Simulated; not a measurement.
## Run report: MoSe₂, geometry relaxation (part 2 of 2)

Continued. System: MoSe₂ (slab, 3 atoms in the cell). Method: DFT PBE+D3(BJ), scalar-relativistic, plane waves, PAW, no spin polarisation; cutoff 420 eV, 12×12×1 k-mesh, Gaussian smearing of 0.02 eV. The structure derives from an entry of the Crystallography Open Database. It belongs to a series of runs on one base structure; here: strain along x -0.020, atoms relaxed.

Geometry of the input (Å; fractional positions):
```
3.2166  0.0000  0.0000
-1.6083  2.8425  0.0000
0.0000  0.0000  32.6832
Se 0.3333  0.6667  0.4487
Mo 0.0000  0.0000  0.5000
Se 0.3333  0.6667  0.5512
```

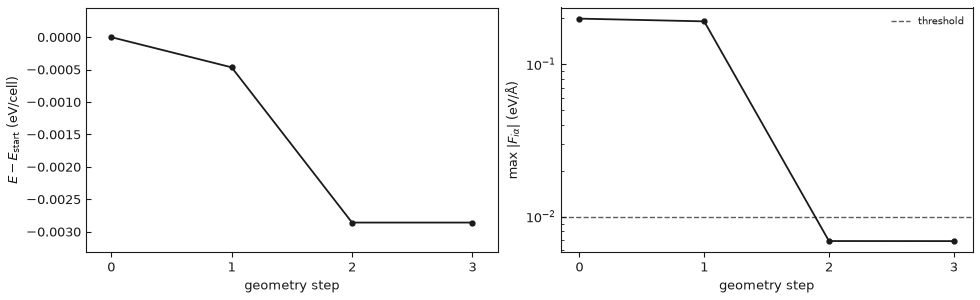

*Progress of the relaxation, step by step (the first geometry is step 0 here and step 1 in the log).*

The energy falls by 2.9 meV per cell of the calculation in 3 geometry steps. The largest force component goes from 0.2 to 0.0069 eV/Å. The largest moves, 0.012 Å, are those of Se1 and Se3. Largest moves by element: Se 0.012 Å, Mo 0.005 Å. The cell stays as it was. Distances before and after: Mo2–Se3 2.508 → 2.519 Å. (Atoms are counted from 1 in the order of the input.)

```
NSCF: frozen V_eff on 25 k-points
WARN: The input density's exchange-correlation potential varies sharply where the density is thin. Do not read a vacuum level from v_tot or v_xc, or from such a field of the output density. On a cell that repeats whose density bears no net charge and no dipole along the vacuum's axis use v_es (v_loc + v_h of the components); under efield.dipole_correction with no amplitude use v_es + v_field, which holds any external_charges[].barrier, or the levels of the report's work_function block, which leave it out; under a non-zero efield.amplitude the vacuum is tilted and has no level; on a cell that repeats and bears such a dipole with no correction it is tilted too, and efield.dipole_correction with no amplitude gives each side of its ramp a level where efield: is served; in a cell that repeats whose density bears a net charge (total_charge, or a fill off its count) it is curved and has none; of a slab under crystal.periodic whose density bears no net charge use v_es, which has a level on each side, short of where the two are joined; of another it falls or rises all the way out and has none; of a slab beside external_charges read slab_vacuum_level instead, which it has where they leave it neutral. The grid or the basis barely resolves most such structure, and the values can differ between equally converged runs; as a rule a tighter scf.convergence.dr2_threshold does not remove it. Where the density itself ripples (under the LDA too) a higher basis.ecutwfc lessens it. The files hold the spikes' plane waves up to the density's cutoff. Files: v_tot and the like, and their columns of v_z.tsv (output.write_potential); v_xc and the like, and their columns of v_comp_z.tsv (output.write_potential_components); where files of the output density stand in their place, no point of their own thin density is over the threshold below, and this is of outcome.potential() and, of a run that writes arrays (npy), the arrays of these names. Measured: with its Gaussian average of σ = 0.25 Å subtracted twice, the exchange-correlation potential is over 0.1 eV at 56 of the grid points where the equally averaged density (valence and model cores) is under 1e-3 e/Å³, and 0.136 eV at the most among them, at an averaged density of 2.7e-7 e/Å³. See output.write_potential in the manual, Limitations
SCF converged after 2 iterations
Free energy (F): -15897.242759 eV
Harris-Foulkes:  -15897.242759 eV  (|F-HF|=3.19e-8)
Internal energy: -15897.242759 eV  (E = F + TS)
E sigma→0 (E₀):  -15897.242759 eV
Fermi energy:    -4.465802 eV
--- Per-component energies (eV) ---
  E_band       = -1609.455636
  E_kinetic    = 680.433045
  E_local      = -140684.581339  (includes V_loc(G=0)·N_el)
  E_nonlocal   = -1047.987532
  E_hartree    = 69788.065086
  E_xc         = -393.171126
  E_vxc        = -427.076101  (∫ρ·V_xc dr)
  E_paw        = -7024.125488  (= ΣΔE_a)
  E_vpaw       = 293.576695  (= ΣTr[D̂ρ^β])
  E_aug_tail   = -0.001155  (compensation charges beyond the density's cutoff)
  E_ewald      = 62785.186506
  E_disp       = -1.060755  (pairwise vdW)
  E_smearing   = -0.000000  (= −TS)
  E_closure    = 0.000000  (closes the sum)
  Σ components = -15897.242759   (vs F -15897.242759, Δ=0.00e0)
--- Forces (eV/Å), atoms counted from 1 ---
  atom   1  Se     0.00000000    -0.00345002    -0.00181756
  atom   2  Mo    -0.00000000     0.00690292     0.00000000
  atom   3  Se     0.00000000    -0.00345002     0.00181756
  max |Σ_I F_I| component: 2.89e-6 eV/Å
--- 2D stress c σ (N/m, compression-positive) ---
        2.543308       0.000000       0.000000
        0.000000       0.472424       0.000000
        0.000000       0.000000       0.000000
  P = ½ c Tr σ = 1.5079 N/m
--- Band table (eV; the first three rows and the last of 43) ---
  k-point 0: bands = ["-66.0247", "-52.6443", "-52.6440", "-52.6438", "-52.6434", "-52.6029", "-52.6022", "-52.6020", "-52.6013", "-52.5869", "-52.5850", "-40.2106", "-39.9902", "-39.9567", "-19.6261", "-18.6410", "-10.8008", "-7.3818", "-7.3088", "-7.1649", "-6.3324", "-6.1908", "-5.7178", "-2.2864", "-2.1611", "-2.1136", "-1.9187", "-0.6139"]
  k-point 1: bands = ["-66.0229", "-52.6442", "-52.6440", "-52.6434", "-52.6431", "-52.6029", "-52.6022", "-52.6020", "-52.6014", "-52.5867", "-52.5849", "-40.2064", "-40.0099", "-39.9609", "-19.5276", "-18.5861", "-10.6789", "-7.6268", "-7.5611", "-7.0648", "-6.3466", "-6.2495", "-5.7359", "-2.5801", "-2.5583", "-2.0668", "-2.0223", "-0.4064"]
  k-point 2: bands = ["-66.0181", "-52.6441", "-52.6440", "-52.6426", "-52.6423", "-52.6030", "-52.6023", "-52.6021", "-52.6019", "-52.5863", "-52.5844", "-40.1947", "-40.0635", "-39.9725", "-19.2448", "-18.4292", "-10.3524", "-8.2441", "-8.0887", "-6.7844", "-6.7179", "-6.3446", "-5.8684", "-3.2580", "-2.8248", "-2.4177", "-1.7126", "-0.0026"]
  k-point 42: bands = ["-65.9956", "-52.6430", "-52.6422", "-52.6397", "-52.6396", "-52.6043", "-52.6041", "-52.6024", "-52.6022", "-52.5844", "-52.5823", "-40.2176", "-40.1424", "-40.1076", "-17.6906", "-17.5337", "-10.3283", "-10.0131", "-8.7795", "-8.5301", "-8.0560", "-6.9674", "-5.6877", "-3.3479", "-2.6276", "-2.5397", "-0.9994", "1.6663"]
--- Relaxed structure (4 steps of the walk, 4 accepted, 0 SCFs on fresh bases) ---
  F+E_penalty+E_count = -15897.24275890 eV   max|allowed force component| = 6.902e-3 eV/Å
  cell:  # Å, volume = 298.8234 Å³
    - [3.2165687889, 2.829020615656826e-11, 0.0]
    - [-1.608284394475, 2.842479881785855, 0.0]
    - [0.0, 0.0, 32.6831869131]
  atoms:
    - { symbol: Se, position: [0.33291125056101134, 0.6658225011220227, 0.44838110000331177] }
    - { symbol: Mo, position: [0.0008441655779772526, 0.0016883311559544678, 0.49998888906666655] }
    - { symbol: Se, position: [0.33291125056101134, 0.6658225011220227, 0.5515966781300214] }
```

## Trajectory as extended XYZ (Å, eV, eV/Å), 4 frames, from step=1 to step=4
```
3
Lattice="3.2166 0.0000 0.0000 -1.6083 2.8425 0.0000 0.0000 0.0000 32.6832" Properties=species:S:1:pos:R:3:forces:R:3 step=1 energy=-15897.23990
Se    0.0000    1.8950   14.6662    0.0000  -0.0712  -0.1994
Mo    0.0000    0.0000   16.3412    0.0000   0.1424   0.0000
Se    0.0000    1.8950   18.0163    0.0000  -0.0712   0.1994
3
Lattice="3.2166 0.0000 0.0000 -1.6083 2.8425 0.0000 0.0000 0.0000 32.6832" Properties=species:S:1:pos:R:3:forces:R:3 step=2 energy=-15897.24037
Se    0.0000    1.8912   14.6427    0.0000   0.0344   0.1913
Mo    0.0000    0.0075   16.3412    0.0000  -0.0689   0.0000
Se    0.0000    1.8912   18.0398    0.0000   0.0344  -0.1913
3
Lattice="3.2166 0.0000 0.0000 -1.6083 2.8425 0.0000 0.0000 0.0000 32.6832" Properties=species:S:1:pos:R:3:forces:R:3 step=3 energy=-15897.24276
Se    0.0000    1.8926   14.6545    0.0000  -0.0035  -0.0018
Mo    0.0000    0.0048   16.3412    0.0000   0.0069   0.0000
Se    0.0000    1.8926   18.0279    0.0000  -0.0035   0.0018
3
Lattice="3.2166 0.0000 0.0000 -1.6083 2.8425 0.0000 0.0000 0.0000 32.6832" Properties=species:S:1:pos:R:3:forces:R:3 step=4 energy=-15897.24276
Se    0.0000    1.8926   14.6545    0.0000  -0.0034  -0.0018
Mo    0.0000    0.0048   16.3412    0.0000   0.0069   0.0000
Se    0.0000    1.8926   18.0279    0.0000  -0.0034   0.0018
```

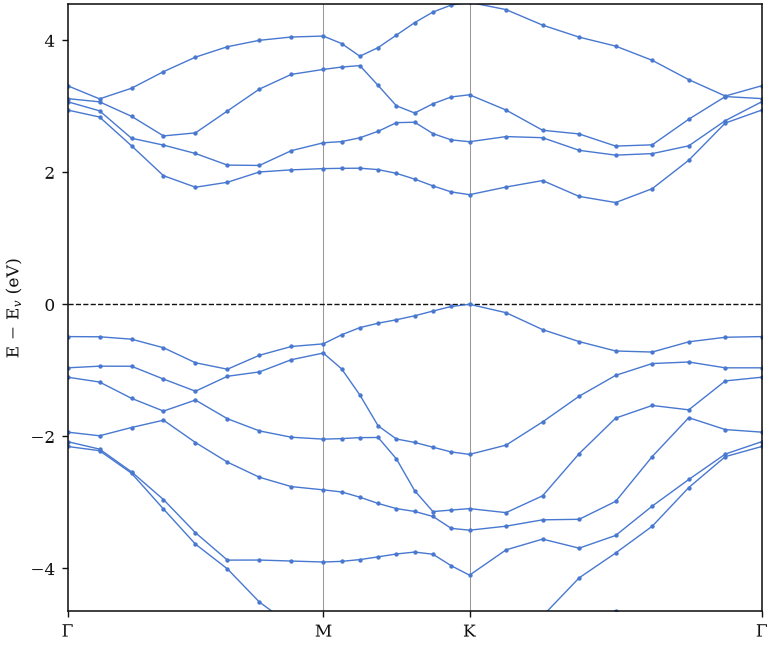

*Band structure along Γ–M–K–Γ, with energies from the valence-band top.*

There is a gap of 1.54 eV on this path, indirect, from K to between K and Γ.

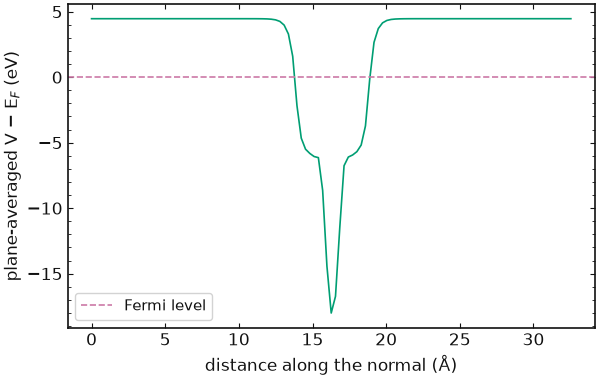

*Plane average of the electrostatic potential energy of an electron across the cell, from the Fermi level.*

The vacuum level lies 4.47 eV above the Fermi level.

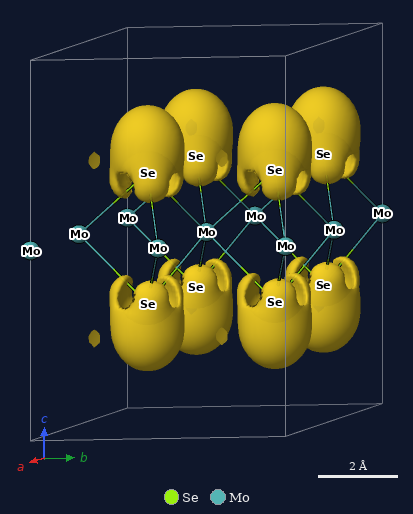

*Isosurface of the electron localisation function at 0.75 (yellow), seen slightly off an axis. Core shells and regions of very low density are left out. Sticks mark near contacts.*

Profiles from the grid: Mo–Se (2.52 Å): the ELF is about 0.50 at the midpoint. The plotted fields are those of the smooth pseudo-waves, so they aren't physical inside the PAW spheres.

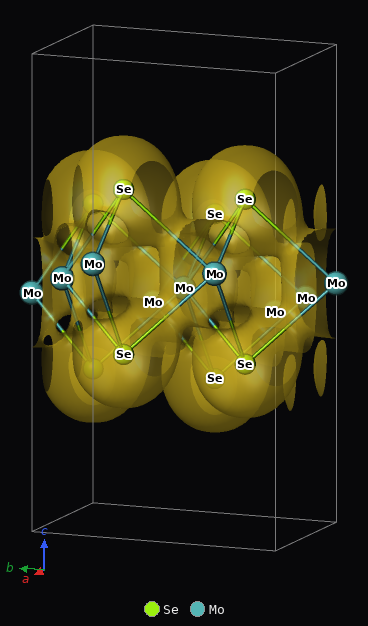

*Isosurface of the valence pseudo-density at 0.4 e/Å³ (yellow), seen at an oblique angle. Sticks mark near contacts.*

At this value the density is joined into sheets; it holds about 85 % of the electrons treated as valence (semicore included). On the grid the lowest density along these lines, outside the cores, is 0.54 e/Å³ (Mo–Se, 2.52 Å).

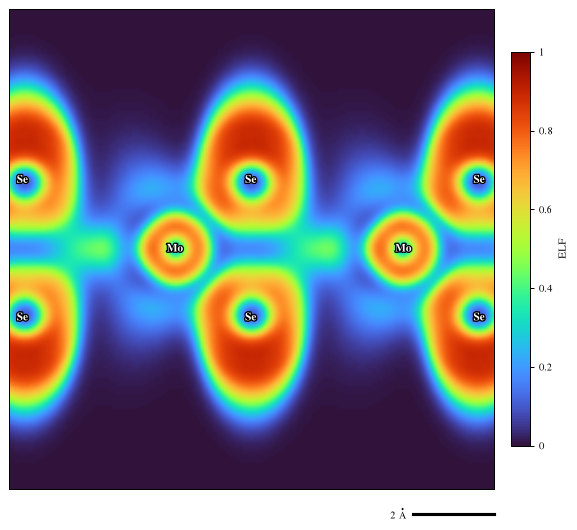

*Electron localisation function on the (110) plane of the calculation cell, a cut from vacuum to vacuum.*

Atoms in the plane: Se and Mo. Mo–Se (2.52 Å): the ELF is about 0.50 at the midpoint. The strong features right at Mo lie inside the PAW spheres (semicore, d or f shells) and say nothing about bonding.

The PBE+D3(BJ) relaxation behind this (3 atoms in its input) took 11 s of wall time on 4 threads of AMD EPYC 9R45 (Zen 5), with a peak memory of 0.85 GiB. Launch command: `dft run input.yaml --threads 4 --pin off --max-ram 10240MiB --backend cpu --events-out ev --progress --plain --runs-dir out`. The host was shared, so the time is rough. The program was a development build.
